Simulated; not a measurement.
# Geometry relaxation of Al2Ru (part 2 of 2)

Continued. System: Al2Ru (P6/mmm, 3 atoms in the cell). Method: DFT r2SCAN, scalar-relativistic, plane waves, PAW, no spin polarisation; cutoff 500 eV, 6×6×6 k-mesh, Gaussian smearing of 0.1 eV. The structure was made by swapping elements on the sites of another compound; it need not be a known phase. It belongs to a series of runs on one base structure; here: B -> Al, Fe -> Ru on all its sites, cell and atoms relaxed.

Geometry of the input (Å; fractional positions):
```
3.5278  0.0000  0.0000
-1.7639  3.0551  0.0000
0.0000  0.0000  3.7462
Ru 0.0000  0.0000  0.0000
Al 0.3333  0.6667  0.5000
Al 0.6667  0.3333  0.5000
```

Log, continued
```
SCF iter   1: F=—  HF=-6972.210854 eV  |F-HF|=—  |Δ(HF+E_count)|=         —  Δρ=7.27e-3  dr2=1.56e-2  dr2_τ=1.47e-1  ethr=6.71e-5  ⟨swp⟩=2.0  Hψ=2873  notcnv=0
preconditioner: auto → none  [insulator: Δε(μ)=0.361 eV  Ē_g=7.421 eV  σ=0.100 eV  W_gap=0.53  n_scr=8 (ndim 8)  ℏωp=21.8 eV  f_vac=0.000  D(μ)=1.85/eV (n_scr^D=8)  ε∞_Penn≈9.6]
SCF iter   2: F=—  HF=-6972.308604 eV  |F-HF|=—  |Δ(HF+E_count)|=   9.78e-2  Δρ=2.18e-3  dr2=1.07e-3  dr2_τ=1.03e-4  ethr=6.71e-5  ⟨swp⟩=2.0  Hψ=822  notcnv=0
SCF iter   3: F=—  HF=-6972.308841 eV  |F-HF|=—  |Δ(HF+E_count)|=   2.37e-4  Δρ=1.33e-3  dr2=1.06e-3  dr2_τ=9.57e-5  ethr=4.84e-6  ⟨swp⟩=2.7  Hψ=696  notcnv=0
SCF iter   4: F=—  HF=-6972.308720 eV  |F-HF|=—  |Δ(HF+E_count)|=   1.21e-4  Δρ=6.87e-4  dr2=2.74e-4  dr2_τ=1.98e-5  ethr=4.80e-6  ⟨swp⟩=2.1  Hψ=563  notcnv=0
SCF iter   5: F=—  HF=-6972.308699 eV  |F-HF|=—  |Δ(HF+E_count)|=   2.07e-5  Δρ=2.30e-4  dr2=2.94e-5  dr2_τ=3.14e-7  ethr=1.25e-6  ⟨swp⟩=1.0  Hψ=433  notcnv=0
SCF iter   6: F=—  HF=-6972.308698 eV  |F-HF|=—  |Δ(HF+E_count)|=   1.07e-6  Δρ=3.99e-5  dr2=7.74e-7  dr2_τ=1.39e-8  ethr=1.33e-7  ⟨swp⟩=2.0  Hψ=510  notcnv=0
SCF iter   7: F=-6972.308698 eV  HF=-6972.308698 eV  |F-HF|=4.09e-9  |Δ(HF+E_count)|=   1.02e-7  Δρ=7.06e-6  dr2=1.02e-8  dr2_τ=1.84e-9  ethr=1.36e-9  ⟨swp⟩=4.5  Hψ=1665  notcnv=0
SCF 7 converged in 7 iterations: F = -6972.308698 eV  dr2 = 1.02e-8
relax step   7: F+E_penalty+E_count = -6972.30869824 eV  Δ(F+E_penalty+E_count) = -1.858e-1 eV  max|allowed force component| = 2.005e-17 eV/Å  Δτ_max = 0.0000 Å  P = +6.086 GPa  Ω = 40.642 Å³  energy of the carried Pulay correction = -1.791e-4 eV  (7 SCF iters, dr2 threshold 3.00e-7 eV, accepted)
Crystal: 3 atoms, lattice volume = 41.876 Å³
Basis set: ecut = 500 eV, 1061 PW (Γ), exchange–correlation on 108×108×120 points (64 copies of the dense FFT grid, shifted against one another)
iter 1 solved again at ethr=3.40e-5 eV; its pass at ethr=3.10e-3 eV (dr2=7.48e-3 eV) is discarded
SCF iter   1: F=—  HF=-6972.307764 eV  |F-HF|=—  |Δ(HF+E_count)|=         —  Δρ=3.98e-3  dr2=8.70e-3  dr2_τ=1.99e-2  ethr=3.40e-5  ⟨swp⟩=2.0  Hψ=2565  notcnv=0
preconditioner: auto → none  [metal: Δε(μ)=0.017 eV  Ē_g=7.199 eV  σ=0.100 eV  W_gap=0.09  n_scr=8 (ndim 8)  ℏωp=21.5 eV  f_vac=0.000  D(μ)=1.87/eV (n_scr^D=8)]
SCF iter   2: F=—  HF=-6972.335708 eV  |F-HF|=—  |Δ(HF+E_count)|=   2.79e-2  Δρ=5.54e-3  dr2=2.03e-2  dr2_τ=1.97e-3  ethr=3.40e-5  ⟨swp⟩=2.0  Hψ=822  notcnv=0  recentre
SCF iter   3: F=—  HF=-6972.332542 eV  |F-HF|=—  |Δ(HF+E_count)|=   3.17e-3  Δρ=1.20e-3  dr2=7.54e-4  dr2_τ=1.58e-5  ethr=3.40e-5  ⟨swp⟩=2.3  Hψ=626  notcnv=0
SCF iter   4: F=—  HF=-6972.332422 eV  |F-HF|=—  |Δ(HF+E_count)|=   1.20e-4  Δρ=3.73e-4  dr2=5.21e-5  dr2_τ=1.23e-5  ethr=3.43e-6  ⟨swp⟩=2.3  Hψ=569  notcnv=0
SCF iter   5: F=—  HF=-6972.332418 eV  |F-HF|=—  |Δ(HF+E_count)|=   3.20e-6  Δρ=7.86e-5  dr2=3.61e-6  dr2_τ=4.20e-8  ethr=2.37e-7  ⟨swp⟩=2.2  Hψ=728  notcnv=0
SCF iter   6: F=-6972.332417 eV  HF=-6972.332418 eV  |F-HF|=2.11e-7  |Δ(HF+E_count)|=   8.88e-7  Δρ=1.92e-5  dr2=2.94e-7  dr2_τ=1.20e-8  ethr=1.36e-9  ⟨swp⟩=2.7  Hψ=1677  notcnv=0
SCF 8 converged in 6 iterations: F = -6972.332417 eV  dr2 = 2.94e-7
  greatest PAW one-centre occupation: 0.997 electrons in one spin orbital (limit 2), on the Ru atom at site 0 (counted from 0), in its partial waves of l = 1
relax step   8: F+E_penalty+E_count = -6972.33241739 eV  Δ(F+E_penalty+E_count) = -2.372e-2 eV  max|allowed force component| = 2.236e-17 eV/Å  Δτ_max = 0.0000 Å  P = +0.482 GPa  Ω = 41.876 Å³  energy of the carried Pulay correction = -5.486e-4 eV  (6 SCF iters, dr2 threshold 3.00e-7 eV, accepted)
Crystal: 3 atoms, lattice volume = 41.985 Å³
iter 1 solved again at ethr=4.29e-7 eV; its pass at ethr=3.10e-3 eV (dr2=9.44e-5 eV) is discarded
SCF iter   1: F=—  HF=-6972.332785 eV  |F-HF|=—  |Δ(HF+E_count)|=         —  Δρ=4.23e-4  dr2=1.11e-4  dr2_τ=4.64e-4  ethr=4.29e-7  ⟨swp⟩=2.5  Hψ=2506  notcnv=0
preconditioner: auto → none  [insulator: Δε(μ)=0.323 eV  Ē_g=7.195 eV  σ=0.100 eV  W_gap=0.53  n_scr=8 (ndim 8)  ℏωp=21.4 eV  f_vac=0.000  D(μ)=1.87/eV (n_scr^D=8)  ε∞_Penn≈9.9]
SCF iter   2: F=—  HF=-6972.333242 eV  |F-HF|=—  |Δ(HF+E_count)|=   4.57e-4  Δρ=5.86e-4  dr2=2.38e-4  dr2_τ=2.01e-5  ethr=4.29e-7  ⟨swp⟩=2.0  Hψ=729  notcnv=0
SCF iter   3: F=—  HF=-6972.333205 eV  |F-HF|=—  |Δ(HF+E_count)|=   3.74e-5  Δρ=9.73e-5  dr2=2.24e-6  dr2_τ=3.68e-7  ethr=4.29e-7  ⟨swp⟩=2.1  Hψ=569  notcnv=0
SCF iter   4: F=-6972.333204 eV  HF=-6972.333204 eV  |F-HF|=4.84e-8  |Δ(HF+E_count)|=   3.13e-7  Δρ=3.09e-5  dr2=2.46e-7  dr2_τ=6.37e-8  ethr=1.36e-9  ⟨swp⟩=3.0  Hψ=1639  notcnv=0
SCF 9 converged in 4 iterations: F = -6972.333204 eV  dr2 = 2.46e-7
relax step   9: F+E_penalty+E_count = -6972.33320444 eV  Δ(F+E_penalty+E_count) = -7.871e-4 eV  max|allowed force component| = 3.701e-17 eV/Å  Δτ_max = 0.0000 Å  P = -0.026 GPa  Ω = 41.985 Å³  energy of the carried Pulay correction = -5.818e-4 eV  (4 SCF iters, dr2 threshold 3.00e-7 eV, accepted)
Basis set: ecut = 500 eV, 1061 PW (Γ), exchange–correlation on 128×128×96 points (64 copies of the dense FFT grid, shifted against one another)
Initial wavefunctions: pseudopotential atomic-orbital guess (no wavefunctions were taken with the density)
iter 1 solved again at ethr=1.25e-7 eV; its pass at ethr=3.10e-3 eV (dr2=2.76e-5 eV) is discarded
SCF iter   1: F=—  HF=-6972.340375 eV  |F-HF|=—  |Δ(HF+E_count)|=         —  Δρ=9.90e-4  dr2=3.04e-5  dr2_τ=1.49e-4  ethr=1.25e-7  ⟨swp⟩=2.9  Hψ=3322  notcnv=0
preconditioner: auto → none  [insulator: Δε(μ)=0.320 eV  Ē_g=7.195 eV  σ=0.100 eV  W_gap=0.52  n_scr=8 (ndim 8)  ℏωp=21.4 eV  f_vac=0.000  D(μ)=1.86/eV (n_scr^D=8)  ε∞_Penn≈9.9]
SCF iter   2: F=—  HF=-6972.341289 eV  |F-HF|=—  |Δ(HF+E_count)|=   9.15e-4  Δρ=5.09e-4  dr2=2.20e-5  dr2_τ=3.97e-5  ethr=1.25e-7  ⟨swp⟩=2.0  Hψ=687  notcnv=0
SCF iter   3: F=—  HF=-6972.341510 eV  |F-HF|=—  |Δ(HF+E_count)|=   2.21e-4  Δρ=3.42e-4  dr2=4.63e-5  dr2_τ=1.17e-5  ethr=1.00e-7  ⟨swp⟩=2.2  Hψ=643  notcnv=0
SCF iter   4: F=—  HF=-6972.341571 eV  |F-HF|=—  |Δ(HF+E_count)|=   6.09e-5  Δρ=4.43e-5  dr2=1.44e-7  dr2_τ=2.03e-7  ethr=1.00e-7  ⟨swp⟩=2.0  Hψ=610  notcnv=0
SCF iter   5: F=—  HF=-6972.341574 eV  |F-HF|=—  |Δ(HF+E_count)|=   2.98e-6  Δρ=1.03e-5  dr2=9.77e-9  dr2_τ=7.90e-9  ethr=6.55e-10  ⟨swp⟩=2.0  Hψ=729  notcnv=0
SCF iter   6: F=-6972.341574 eV  HF=-6972.341574 eV  |F-HF|=2.01e-9  |Δ(HF+E_count)|=   5.24e-8  Δρ=2.15e-6  dr2=9.52e-10  dr2_τ=2.62e-10  ethr=1.36e-11  ⟨swp⟩=4.8  Hψ=1523  notcnv=0
SCF 10 converged in 6 iterations: F = -6972.341574 eV  dr2 = 9.52e-10
relax step  10: F+E_penalty+E_count = -6972.34157427 eV  Δ(F+E_penalty+E_count) = -8.370e-3 eV  max|allowed force component| = 1.696e-17 eV/Å  Δτ_max = 0.0000 Å  P = +0.226 GPa  Ω = 41.985 Å³  stress off target by 3.69e-1 GPa  SCF on the basis re-selected at this cell (its energy is not comparable with the rows above)  (6 SCF iters)
```

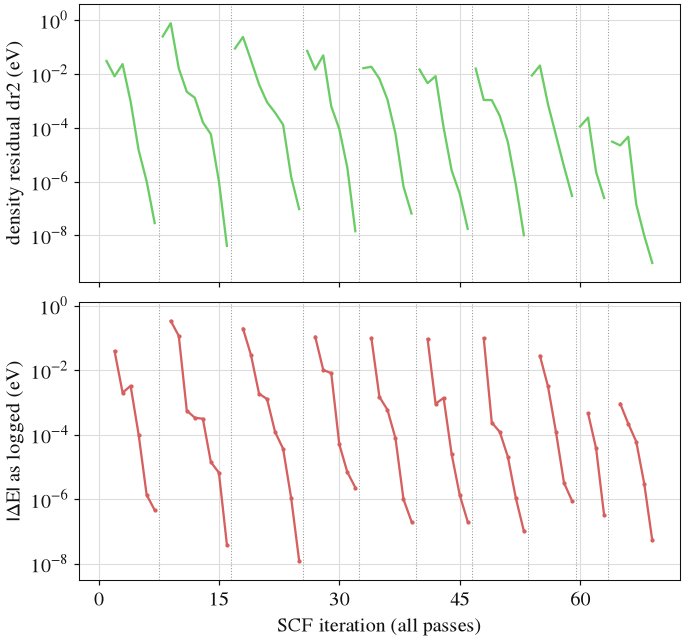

*Convergence of the self-consistent field: density residual dr2 and size of the energy change against the SCF iteration. The dotted lines part the SCF passes of the relaxation: geometry steps, rejected trials and re-solves on a re-selected basis.*

The 10 passes take 4 to 9 iterations each, 69 in all.

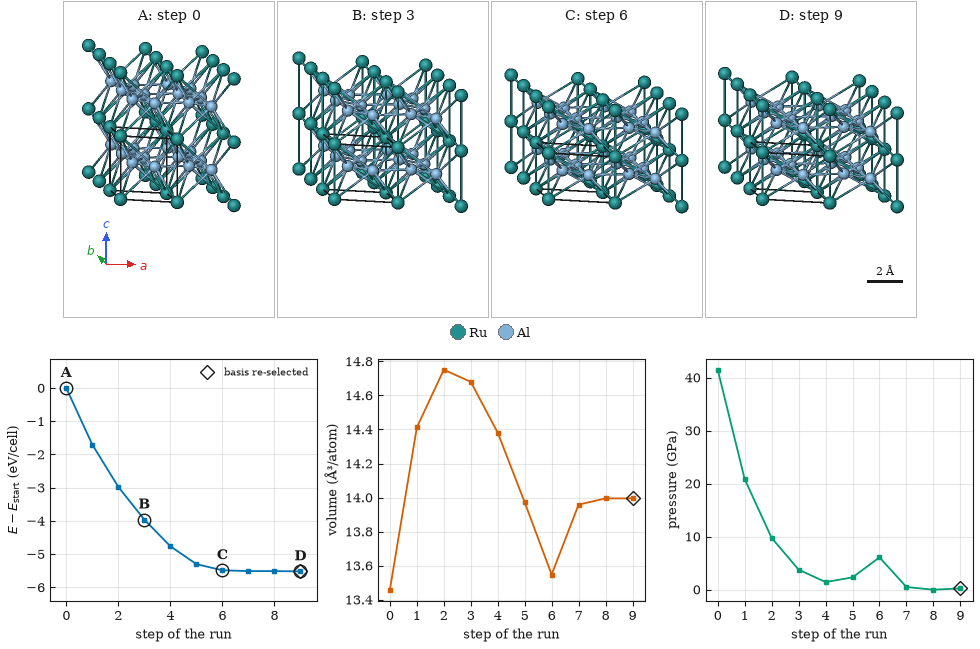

*Frames of the relaxation (ball-and-stick view of the cell of the calculation, repeated 2 × 3 × 2, seen slightly off an axis) above the curves, on which the letters mark them (the first geometry is step 0 here and step 1 in the log).*

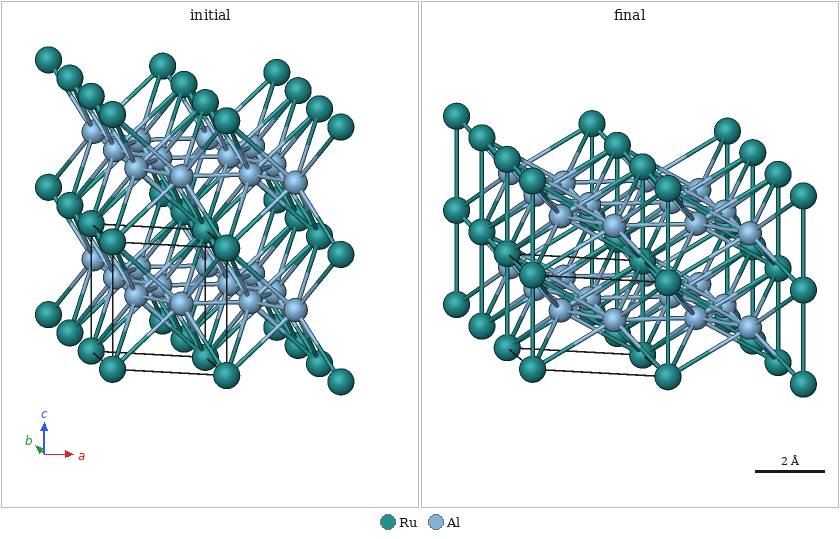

*Before (left) and after (right) the relaxation, at one scale (ball-and-stick view of the cell of the calculation, repeated 2 × 3 × 2, seen slightly off an axis).*

After 8 geometry steps the energy has fallen by 5.511 eV per cell of the calculation. All forces vanish by symmetry, so only the cell relaxes. The pressure goes from 41.48 to 0.23 GPa. No atom moves by more than 0.005 Å relative to the cell. Cell: a = b 3.528 → 4.185 Å (+18.6 %), c 3.746 → 2.768 Å (−26.1 %). Volume +4.0 %. Among the contacts that change: Ru1–Ru1 3.746 → 2.768 Å, Al2–Al3 2.037 → 2.416 Å, Ru1–Al2 2.767 → 2.785 Å. New near contacts form: Ru1–Ru1 (3.75 → 2.77 Å). The space group stays P6/mmm (No. 191). A last SCF at the same geometry on a re-selected plane-wave basis shifts the energy by −8.4 meV per cell of the calculation. (Atoms are counted from 1 in the order of the input.)

```
basis re-selected at this cell: Δ(F+E_penalty+E_count) = -8.370e-3 eV, ΔP = +0.252 GPa vs the last step (what re-selecting the basis moved, of the pressure what is left beyond the Pulay correction that the steps carried, after the strain that the cell walked since its last selection, with what the two solves' SCF thresholds leave and, on support functions, any second-order correction that the steps lacked; it is no measure of the basis error at this ecutwfc). The dense FFT grid was sized anew with the basis: this SCF ran on 32×32×24 points, the steps before it on 27×27×30, so part of this shift can come from that change (see relax.cell in the input reference). This SCF's stress stands 3.69e-1 GPa from its target on what of the cell is left free (relax.cell.stress_tol is 5.00e-1 GPa) and its largest allowed force component is 1.70e-17 eV/Å (relax.f_tol is 5.00e-2 eV/Å): within both
SCF converged after 6 iterations
Free energy (F): -6972.341574 eV
Harris-Foulkes:  -6972.341574 eV  (|F-HF|=2.01e-9)
Internal energy: -6972.332259 eV  (E = F + TS)
E sigma→0 (E₀):  -6972.336916 eV
Entropy (-TS):   -0.009316 eV (-3.105 meV/atom)
Fermi energy:    13.920849 eV
--- Per-component energies (eV) ---
  E_band       = -159.405972
  E_kinetic    = 566.423035
  E_local      = -2144.107742  (includes V_loc(G=0)·N_el)
  E_nonlocal   = 363.922266
  E_hartree    = 801.088798
  E_xc         = -259.675897
  E_vxc        = -332.499245  (∫ρ·V_xc dr)
  E_paw        = -4426.571120  (= ΣΔE_a)
  E_vpaw       = -237.080207  (= ΣTr[D̂ρ^β])
  E_aug_tail   = 0.000087  (compensation charges beyond the density's cutoff)
  E_vtau       = 21.759439  (kinetic-family band-sum trace: ∫τ·v_τ [+ j·A + Jᵃ·Aᵃ] dr)
  E_ewald      = -1872.980513
  E_core_change = -0.431172  (= ΣΔE_core)
  E_smearing   = -0.009316  (= −TS)
  E_closure    = 0.000000  (closes the sum)
  Σ components = -6972.341574   (vs F -6972.341574, Δ=0.00e0)
--- Forces (eV/Å), atoms counted from 1 ---
  atom   1  Ru     0.00000000     0.00000000     0.00000000
  atom   2  Al    -0.00000000    -0.00000000     0.00000000
  atom   3  Al     0.00000000     0.00000000     0.00000000
  max |Σ_I F_I| component: 4.63e-18 eV/Å
--- Stress (GPa, compression-positive) ---
        0.369454      -0.000000       0.000000
       -0.000000       0.369454       0.000000
        0.000000       0.000000      -0.061527
  P = ⅓ Tr σ = 0.2258 GPa (2.258 kbar)
--- Band table (eV; the first three rows and the last of 28) ---
  k-point 0: bands = ["-60.4841", "-29.7572", "-29.7572", "-29.4903", "2.1718", "9.2026", "9.2026", "10.0414", "13.7258", "13.7258", "14.2848", "14.7201", "14.7201", "17.3389", "17.3389"]
  k-point 1: bands = ["-60.4730", "-29.7445", "-29.7445", "-29.6056", "2.7664", "9.5989", "9.5989", "10.5778", "12.0019", "12.0019", "14.7757", "16.8097", "16.8097", "17.1146", "17.1146"]
  k-point 2: bands = ["-60.4507", "-29.8319", "-29.7191", "-29.7191", "4.4760", "10.0343", "10.5324", "10.5324", "10.6451", "10.6451", "15.6394", "16.0754", "16.2309", "16.2309", "19.5439"]
  k-point 27: bands = ["-60.4393", "-29.9414", "-29.7111", "-29.7111", "7.7821", "7.7821", "10.0443", "10.0443", "11.6843", "12.3102", "13.8756", "13.8756", "15.3892", "15.3892", "18.0293"]
--- Relaxed structure (9 steps of the walk, 9 accepted, 1 SCFs on fresh bases) ---
  F+E_penalty+E_count = -6972.34157427 eV   max|allowed force component| = 1.696e-17 eV/Å   (the final SCF, on the basis selected at the relaxed cell)
  cell:  # Å, volume = 41.9853 Å³
    - [4.184991778835509, 3.424556846916599e-11, 0.0]
    - [-2.092495889447412, 3.6243091950834545, 0.0]
    - [0.0, 0.0, 2.7680699019170163]
  atoms:
    - { symbol: Ru, position: [-1.8578043254813206e-34, -1.076919898611855e-34, 0.0] }
    - { symbol: Al, position: [0.3333333333333333, 0.6666666666666667, 0.5] }
    - { symbol: Al, position: [0.6666666666666666, 0.3333333333333333, 0.5] }
```

Trajectory as extended XYZ (Å, eV, eV/Å), 10 frames, from step=1 to step=10
```
3
Lattice="3.5278 0.0000 0.0000 -1.7639 3.0551 0.0000 0.0000 0.0000 3.7462" Properties=species:S:1:pos:R:3:forces:R:3 step=1 energy=-6966.82233 pressure_GPa=41.48
Ru    0.0000    0.0000    0.0000    0.0000   0.0000   0.0000
Al    0.0000    2.0368    1.8731    0.0000   0.0000   0.0000
Al    1.7639    1.0184    1.8731    0.0000   0.0000   0.0000
3
Lattice="3.7014 0.0000 0.0000 -1.8507 3.2055 0.0000 0.0000 0.0000 3.6441" Properties=species:S:1:pos:R:3:forces:R:3 step=2 energy=-6968.52650 pressure_GPa=20.84
Ru    0.0000    0.0000    0.0000    0.0000   0.0000   0.0000
Al    0.0000    2.1370    1.8220    0.0000   0.0000   0.0000
Al    1.8507    1.0685    1.8220    0.0000   0.0000   0.0000
3
Lattice="3.8428 0.0000 0.0000 -1.9214 3.3280 0.0000 0.0000 0.0000 3.4603" Properties=species:S:1:pos:R:3:forces:R:3 step=3 energy=-6969.79924 pressure_GPa=9.75
Ru    0.0000    0.0000    0.0000    0.0000   0.0000   0.0000
Al    0.0000    2.2186    1.7302    0.0000   0.0000   0.0000
Al    1.9214    1.1093    1.7302    0.0000   0.0000   0.0000
3
Lattice="3.9396 0.0000 0.0000 -1.9698 3.4118 0.0000 0.0000 0.0000 3.2765" Properties=species:S:1:pos:R:3:forces:R:3 step=4 energy=-6970.78298 pressure_GPa=3.76
Ru    0.0000    0.0000    0.0000    0.0000   0.0000   0.0000
Al    0.0000    2.2745    1.6382    0.0000   0.0000   0.0000
Al    1.9698    1.1373    1.6382    0.0000   0.0000   0.0000
3
Lattice="4.0131 0.0000 0.0000 -2.0065 3.4754 0.0000 0.0000 0.0000 3.0934" Properties=species:S:1:pos:R:3:forces:R:3 step=5 energy=-6971.58542 pressure_GPa=1.42
Ru    0.0000    0.0000    0.0000    0.0000   0.0000   0.0000
Al    0.0000    2.3169    1.5467    0.0000   0.0000   0.0000
Al    2.0065    1.1585    1.5467    0.0000   0.0000   0.0000
3
Lattice="4.0748 0.0000 0.0000 -2.0374 3.5289 0.0000 0.0000 0.0000 2.9150" Properties=species:S:1:pos:R:3:forces:R:3 step=6 energy=-6972.12290 pressure_GPa=2.30
Ru    0.0000    0.0000    0.0000    0.0000   0.0000   0.0000
Al    0.0000    2.3526    1.4575    0.0000   0.0000   0.0000
Al    2.0374    1.1763    1.4575    0.0000   0.0000   0.0000
3
Lattice="4.1444 0.0000 0.0000 -2.0722 3.5891 0.0000 0.0000 0.0000 2.7323" Properties=species:S:1:pos:R:3:forces:R:3 step=7 energy=-6972.30870 pressure_GPa=6.09
Ru    0.0000    0.0000    0.0000    0.0000   0.0000   0.0000
Al    0.0000    2.3928    1.3662    0.0000   0.0000   0.0000
Al    2.0722    1.1964    1.3662    0.0000   0.0000   0.0000
3
Lattice="4.1754 0.0000 0.0000 -2.0877 3.6160 0.0000 0.0000 0.0000 2.7735" Properties=species:S:1:pos:R:3:forces:R:3 step=8 energy=-6972.33242 pressure_GPa=0.48
Ru    0.0000    0.0000    0.0000    0.0000   0.0000   0.0000
Al    0.0000    2.4107    1.3867    0.0000   0.0000   0.0000
Al    2.0877    1.2053    1.3867    0.0000   0.0000   0.0000
3
Lattice="4.1850 0.0000 0.0000 -2.0925 3.6243 0.0000 0.0000 0.0000 2.7681" Properties=species:S:1:pos:R:3:forces:R:3 step=9 energy=-6972.33320 pressure_GPa=-0.03
Ru    0.0000    0.0000    0.0000    0.0000   0.0000   0.0000
Al    0.0000    2.4162    1.3840    0.0000   0.0000   0.0000
Al    2.0925    1.2081    1.3840    0.0000   0.0000   0.0000
3
Lattice="4.1850 0.0000 0.0000 -2.0925 3.6243 0.0000 0.0000 0.0000 2.7681" Properties=species:S:1:pos:R:3:forces:R:3 step=10 energy=-6972.34157 pressure_GPa=0.23
Ru    0.0000    0.0000    0.0000    0.0000   0.0000   0.0000
Al    0.0000    2.4162    1.3840    0.0000   0.0000   0.0000
Al    2.0925    1.2081    1.3840    0.0000   0.0000   0.0000
```

Run time: the r2SCAN cell relaxation behind this (3 atoms in its input) took 12 s of wall time on one thread of AMD EPYC 9R45 (Zen 5), with a peak memory of 0.49 GiB. Command: `dft run input.yaml --threads 1 --pin off --max-ram 2560MiB --backend cpu --events-out ev --progress --plain --runs-dir out`. The host was shared with other jobs. The program was a development build.
